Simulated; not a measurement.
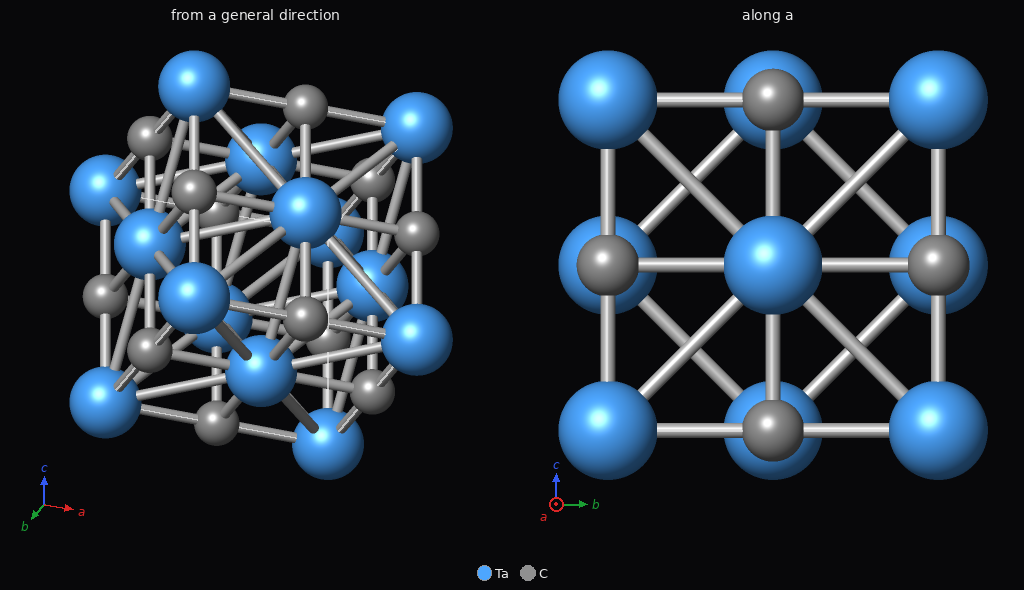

Drawn in the ball-and-stick manner and seen from a general direction and along the a axis. The frame is the conventional unit cell; atoms at its boundary are shown with their periodic copies.

Contacts drawn as bonds: C–Ta up to 2.77 Å, Ta–Ta up to 3.13 Å (cut-off distances).

**Find the formula by counting the atoms in the cell.**

Ta4C3. The cell holds 4 Ta, 3 C, counting shared atoms by their share.

**To which lattice type does it belong?**

Primitive cubic.

**State the space group and its number.**

Pm-3m (No. 221), with Ta on 3c, Ta on 1a and C on 3d.

The cell started as a structure listed in the Materials Project. The geometry comes from a coarse first relaxation with DFT PBEsol, scalar-relativistic, plane waves, PAW.

A run of the PBEsol cell relaxation behind this (7 atoms in its input) took 8.8 s (wall time) on 2 threads of Intel Xeon Platinum 8259CL (Skylake/Cascade Lake), with a peak memory of 0.44 GiB. The host was shared, so the time is rough. The program was a development build.
